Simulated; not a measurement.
**Single-point calculation, with input and output: TiN (part 2 of 2)**

Continued. System: TiN (slab, 24 atoms in the cell). Method: DFT PBE+D3(BJ), scalar-relativistic, plane waves, PAW, no spin polarisation; cutoff 420 eV, 3×3×1 k-mesh, Gaussian smearing of 0.1 eV. The structure derives from an entry of the Crystallography Open Database. It belongs to a series of runs on one base structure; here: the slab at its places in the relaxed adsorbed structure.

Geometry of the input (Å; fractional positions):
```
5.9476  0.0000  0.0000
0.0000  5.9476  0.0000
0.0000  0.0000  24.2611
Ti 0.2500  0.2500  0.3297
Ti 0.2500  0.7500  0.3297
Ti 0.7500  0.2500  0.3297
Ti 0.7500  0.7500  0.3297
N  0.5000  0.5000  0.3297
N  0.5000  0.0000  0.3297
N  0.0000  0.5000  0.3297
N  0.0000  0.0000  0.3297
Ti 0.4998  0.4968  0.4139
Ti 0.4999  0.0059  0.4146
Ti -0.0002  0.4941  0.4152
Ti -0.0002  0.0058  0.4146
N  0.7503  0.7508  0.4129
N  0.7500  0.2510  0.4141
N  0.2494  0.7508  0.4129
N  0.2497  0.2510  0.4141
Ti 0.7588  0.7587  0.4946
Ti 0.7545  0.2426  0.5013
Ti 0.2406  0.7589  0.4946
Ti 0.2453  0.2428  0.5012
N  -0.0003  -0.0000  0.5039
N  -0.0002  0.5038  0.5036
N  0.5000  -0.0039  0.5003
N  0.4997  0.5110  0.5078
```

## Output, continued
```
  k-point 1: bands = ["-55.3163", "-55.2950", "-55.2774", "-55.2712", "-55.2591", "-55.2336", "-55.0746", "-55.0265", "-54.9429", "-54.9293", "-54.9058", "-54.8494", "-31.8375", "-31.8307", "-31.8032", "-31.7960", "-31.7632", "-31.7537", "-31.7395", "-31.7146", "-31.7047", "-31.6729", "-31.6334", "-31.6086", "-31.6013", "-31.5826", "-31.5568", "-31.5168", "-31.5082", "-31.4423", "-31.3990", "-31.3865", "-31.3828", "-31.3646", "-31.3327", "-31.3221", "-31.2894", "-31.2891", "-31.2238", "-31.1899", "-31.1795", "-31.1783", "-31.1485", "-31.1390", "-31.1124", "-31.1087", "-31.0722", "-31.0581", "-13.9453", "-13.1667", "-13.1552", "-12.8338", "-12.7776", "-12.6632", "-12.4115", "-12.1900", "-12.1481", "-12.0229", "-11.8117", "-11.3898", "-4.7576", "-4.4922", "-4.4072", "-4.1787", "-3.7917", "-3.7136", "-3.5025", "-3.4928", "-3.1678", "-3.1555", "-2.9284", "-2.8316", "-2.7421", "-2.7404", "-2.6200", "-2.4448", "-2.2959", "-2.2258", "-2.1665", "-2.1213", "-2.0913", "-2.0032", "-1.9407", "-1.9090", "-1.8526", "-1.7585", "-1.6930", "-1.6610", "-1.5762", "-1.5126", "-1.2521", "-1.1270", "-1.0297", "-0.8615", "-0.6800", "-0.3582", "1.0584", "1.3185", "1.7099", "1.9881", "2.2679", "2.5141", "2.6344", "2.7410", "2.8090", "2.9480", "2.9708", "3.0793", "3.1858", "3.2731", "3.3263", "3.4157", "3.4217", "3.7169", "3.8471", "4.0205", "4.0672", "4.0909", "4.1583", "4.1665", "4.2517", "4.4134", "4.4663", "4.4976", "4.5517", "4.7030"]
  k-point 2: bands = ["-55.3160", "-55.2958", "-55.2766", "-55.2641", "-55.2594", "-55.2434", "-55.0636", "-55.0360", "-54.9432", "-54.9250", "-54.9090", "-54.8493", "-31.8365", "-31.8302", "-31.8008", "-31.7948", "-31.7608", "-31.7522", "-31.7379", "-31.7206", "-31.6773", "-31.6688", "-31.6390", "-31.6315", "-31.6147", "-31.6035", "-31.5516", "-31.5115", "-31.4836", "-31.4446", "-31.4347", "-31.3958", "-31.3619", "-31.3541", "-31.3257", "-31.3106", "-31.2783", "-31.2703", "-31.2480", "-31.2173", "-31.1885", "-31.1636", "-31.1465", "-31.1334", "-31.1179", "-31.0995", "-31.0796", "-31.0578", "-13.9450", "-13.1764", "-13.1426", "-12.8384", "-12.7758", "-12.6612", "-12.4140", "-12.2065", "-12.1192", "-12.0500", "-11.7813", "-11.4042", "-4.7570", "-4.4911", "-4.4058", "-4.1776", "-3.7998", "-3.7103", "-3.4997", "-3.4883", "-3.1982", "-3.1397", "-2.9289", "-2.8439", "-2.7497", "-2.7113", "-2.6326", "-2.4407", "-2.2527", "-2.2454", "-2.2121", "-2.1344", "-2.0726", "-2.0486", "-1.9173", "-1.9052", "-1.8422", "-1.6898", "-1.6738", "-1.6551", "-1.5863", "-1.5173", "-1.2552", "-1.1272", "-1.0105", "-0.8697", "-0.6904", "-0.3967", "1.0483", "1.3289", "1.7124", "1.9808", "2.2631", "2.5244", "2.6564", "2.7350", "2.8320", "2.9268", "2.9915", "3.0718", "3.1745", "3.2479", "3.2947", "3.3751", "3.4378", "3.6858", "3.8525", "4.0461", "4.0518", "4.0949", "4.1494", "4.1571", "4.2279", "4.3671", "4.4891", "4.5139", "4.5945", "4.7041"]
  k-point 4: bands = ["-55.3066", "-55.2872", "-55.2861", "-55.2681", "-55.2627", "-55.2423", "-55.0648", "-55.0369", "-54.9387", "-54.9248", "-54.9121", "-54.8515", "-31.8063", "-31.8048", "-31.7872", "-31.7599", "-31.7411", "-31.7286", "-31.6974", "-31.6768", "-31.6540", "-31.6529", "-31.6199", "-31.6021", "-31.5892", "-31.5753", "-31.5354", "-31.5085", "-31.4999", "-31.4924", "-31.4645", "-31.4542", "-31.4269", "-31.3667", "-31.3576", "-31.3239", "-31.2915", "-31.2699", "-31.2577", "-31.2450", "-31.1921", "-31.1800", "-31.1455", "-31.1407", "-31.1367", "-31.1155", "-31.1023", "-31.0636", "-13.6925", "-13.1601", "-13.1452", "-13.1241", "-12.5988", "-12.5162", "-12.3556", "-12.2334", "-12.2041", "-12.0889", "-11.9101", "-11.4774", "-4.3141", "-4.3049", "-4.0980", "-4.0482", "-4.0265", "-3.6036", "-3.5636", "-3.3028", "-3.2905", "-3.2613", "-3.1457", "-2.7270", "-2.6978", "-2.6724", "-2.6644", "-2.5270", "-2.4288", "-2.3762", "-2.2483", "-2.2159", "-2.1206", "-2.0918", "-2.0696", "-1.9885", "-1.9199", "-1.8469", "-1.7072", "-1.5109", "-1.4943", "-1.4282", "-1.3413", "-1.2707", "-1.1153", "-1.0685", "-0.8201", "-0.6488", "0.9757", "1.7971", "1.8388", "1.9538", "2.3698", "2.6141", "2.8522", "2.9216", "3.1471", "3.2059", "3.2604", "3.3566", "3.3898", "3.4362", "3.6365", "3.6449", "3.7230", "3.7588", "3.8292", "3.8634", "3.9407", "4.0339", "4.1060", "4.1691", "4.2128", "4.3117", "4.3256", "4.4511", "4.4891", "4.5271"]
```

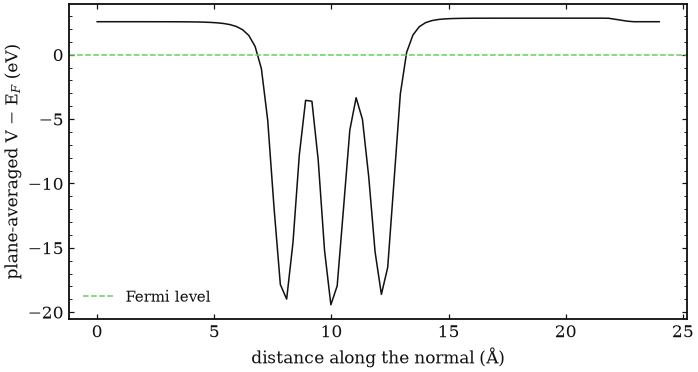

Figure 1. Plane average of the electrostatic potential energy of an electron across the cell, from the Fermi level. The vacuum level lies 2.84 eV above the Fermi level on the upper side and 2.56 eV on the lower.

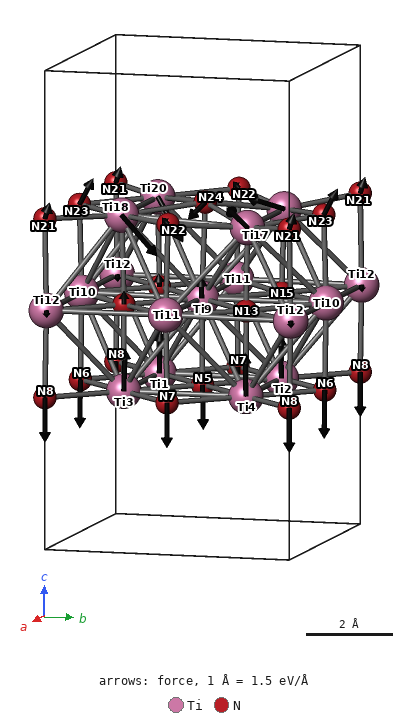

Figure 2. Forces on the atoms as black arrows (ball-and-stick view of the cell of the calculation, with the vacuum cut short, seen slightly off an axis; atoms are numbered from 1 in the order of the input); the smallest are left out. The largest act on Ti18 (1.99 eV/Å); Ti20 (1.96 eV/Å); N6 (1.75 eV/Å); N7 (1.62 eV/Å), among others. The geometry is not a stationary point of this energy.

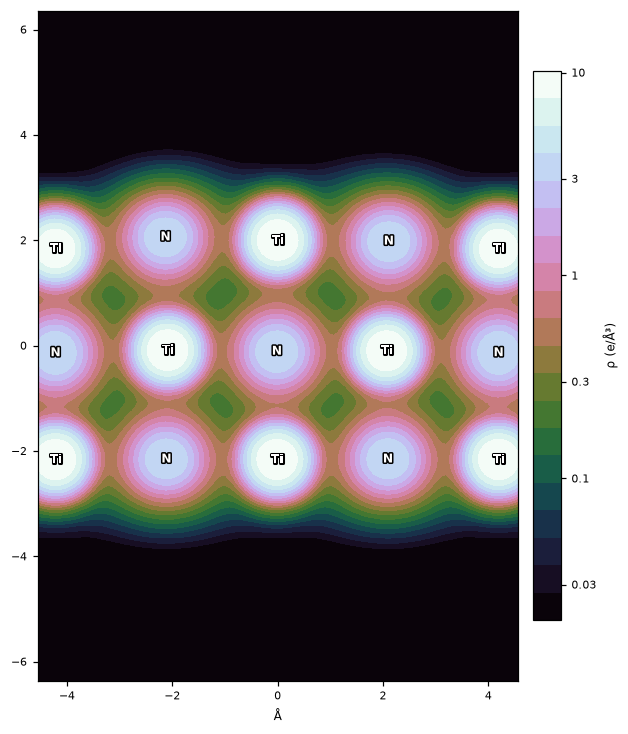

Figure 3. Valence charge density (pseudo) on the (110) plane of the calculation cell, a cut from vacuum to vacuum. The section cuts through Ti and N sites. Ti–N (1.98 Å): ρ at the midpoint is about 0.69 e/Å³. Ti–N (2.05 Å): the density is about 0.6 e/Å³ at the midpoint. Ti–N (2.10 Å): ρ at the midpoint is about 0.54 e/Å³. Ti–N (2.10 Å): ρ is about 0.54 e/Å³ halfway. Ti–N (2.14 Å): the density is about 0.5 e/Å³ at the midpoint. The density dies away to nearly zero in the vacuum. The fields are those of the smooth PAW valence density.

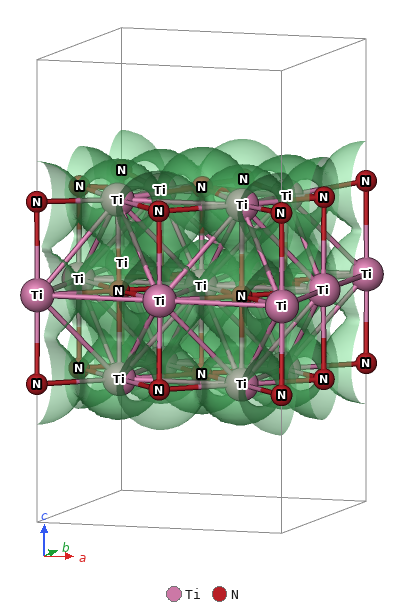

Figure 4. Isosurface of the valence charge density (pseudo) at 0.4 e/Å³ (green), seen slightly off an axis. Sticks mark near contacts. At this value the density is joined into sheets; it holds about 85 % of the electrons treated as valence (semicore included). It is pinched off along the Ti–Ti (2.82 Å) contacts. On the grid the lowest density along these lines, outside the cores, is 0.69 e/Å³ (Ti–N, 1.98 Å), 0.23 e/Å³ (Ti–Ti, 2.82 Å), 0.61 e/Å³ (Ti–N, 2.04 Å) and 0.54 e/Å³ (Ti–N, 2.08 Å).

## Results in brief

| quantity | value |
| --- | --- |
| outcome | converged |
| electrons treated | 204 |
| free energy | −34646.4410 eV |
| vacuum level above the Fermi level, top face | 2.84 eV |
| vacuum level above the Fermi level, bottom face | 2.56 eV |
| Fermi energy | 2.621 eV |
| gap on the k-point mesh | 0.02 eV |
| vacuum level above the Fermi level (upper face) | 2.84 eV |
| largest force (length of the vector) | 1.990 eV/Å |
| hardware | 8 threads of Arm Neoverse V1, 24 GiB of memory available, shared host |
| wall time | 12 s (CPU time 91 s) |
| peak memory | 2.5 GiB |
